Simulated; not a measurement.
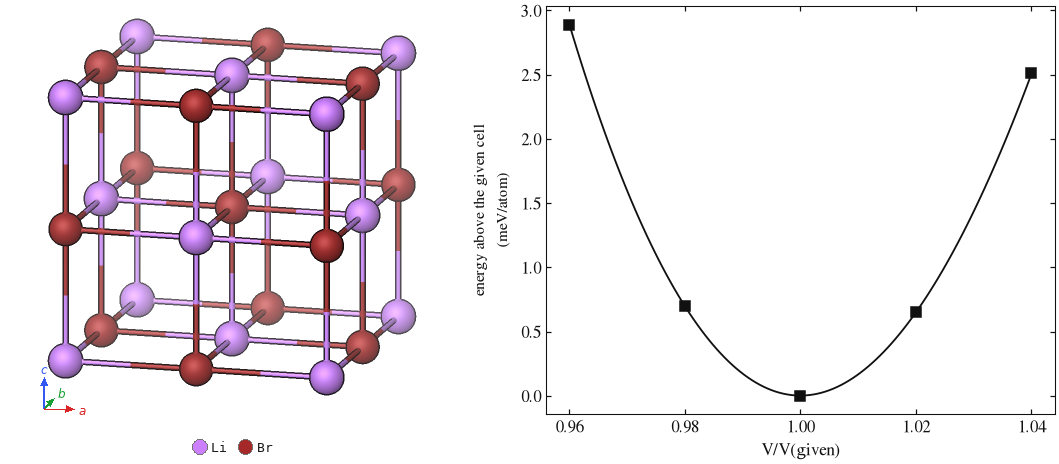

The plot gives the computed energy above the given cell against V/V(given) for LiBr, space group Fm-3m (No. 225). The conventional cell is drawn beside the plot.

The given structure:
```
Li Br
1.0
     0.00000    2.75548    2.75548
     2.75548    0.00000    2.75548
     2.75548    2.75548    0.00000
Li Br
1 1
Direct
  0.00000 0.00000 0.00000
  0.50000 0.50000 0.50000
```

Computed with an electronic-structure code: plane-wave density functional theory, PAW datasets, Gaussian smearing 0.05 eV: equation of state, the given cell scaled in volume with shape and atoms relaxed at each volume (as far as symmetry leaves them free); third-order Birch-Murnaghan fit. Level: PBE, no spin polarisation.

- PAW set: soft_2
- wave cutoff: 420 eV
- k mesh: 10×10×10

V(given) is 20.92 Å³/atom.

> What equilibrium volume and bulk modulus follow from the curve?

A third-order Birch–Murnaghan fit gives V0 = 20.92 Å³/atom, B0 = 25.7 GPa and B′ = 4.4.

Run times: 5 of the runs behind this (PBE single point; inputs of 2 atoms) needed 0.66 to 6.1 s of wall time each (median 0.69 s), on 2 threads of Arm Neoverse V2. The hosts were shared, so the times are rough. The program was a development build.
